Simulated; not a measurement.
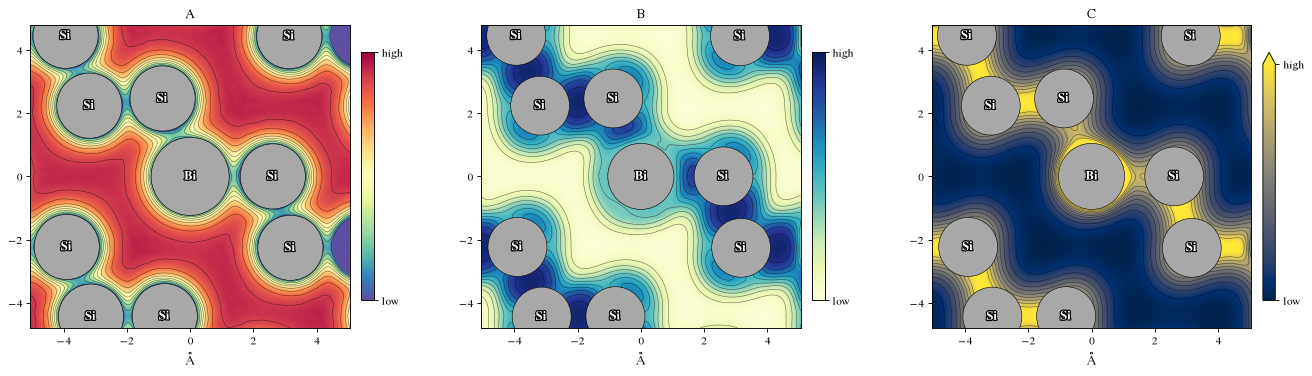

Si31Bi (cell with a defect): 3 fields on the (010) plane of the calculation cell, with unlabelled colour scales. Grey discs cover the atomic cores.

Spin-polarised.

Computed with DFT PBEsol, scalar-relativistic, plane waves, PAW.

```
Bi Si
1.0
     5.43383   -5.43383    5.43383
    -5.43383    5.43383    5.43383
    -5.43383   -5.43383   -5.43383
Bi Si
1 31
Direct
  0.25000 0.00000 0.50000
  0.50212 0.00000 0.24539
  0.75000 0.00000 0.00000
  0.99539 0.25212 0.50000
  0.25000 0.25212 0.24539
  0.99539 0.00000 0.75212
  0.75000 0.50000 0.50000
  0.50461 0.25461 0.00673
  0.75673 0.25461 0.75461
  0.99788 0.49327 0.24788
  0.50212 0.74539 0.50000
  0.25000 0.50000 0.00000
  0.74327 0.74788 0.24788
  0.50461 0.50673 0.75461
  0.99788 0.74788 0.99327
  0.25000 0.74539 0.75212
  0.25000 0.00000 0.77778
  0.52778 0.00000 0.50000
  0.75141 0.00000 0.24839
  0.00301 0.25161 0.75161
  0.25000 0.27778 0.50000
  0.99839 0.00000 0.00141
  0.74859 0.49859 0.74699
  0.50161 0.25161 0.25301
  0.74859 0.24699 0.99859
  0.99839 0.50141 0.50000
  0.50161 0.75301 0.75161
  0.25000 0.50141 0.24839
  0.75141 0.74839 0.50000
  0.49699 0.49859 0.99859
  0.97222 0.72222 0.22222
  0.25000 0.74839 0.00141
```

> Which field does each panel show? The fields are: electron localisation function, electrostatic potential energy of an electron and valence pseudo-density.

Panel A: electrostatic potential energy of an electron (low next to the atoms, rising into the space between them). Panel B: electron localisation function. Panel C: valence pseudo-density. From the grid: Si–Si (2.33 Å): ρ at the midpoint is about 0.58 e/Å³; the ELF peaks at about 0.95 between the atoms. Si–Bi (2.61 Å): ρ at the midpoint is about 0.48 e/Å³; the ELF peaks at about 0.85 in the valence shell of Si, 0.9 Å from its nucleus, and is about 0.70 at the midpoint.

The PBEsol relaxation behind this (32 atoms in its input) took 30 s of wall time on 8 threads of Arm Neoverse V1, with a peak memory of 1.6 GiB. Command: `dft run input.yaml --threads 8 --pin off --max-ram 16384MiB --backend cpu --events-out ev --progress --plain --runs-dir out`. The host was shared with other jobs. The program was a development build.
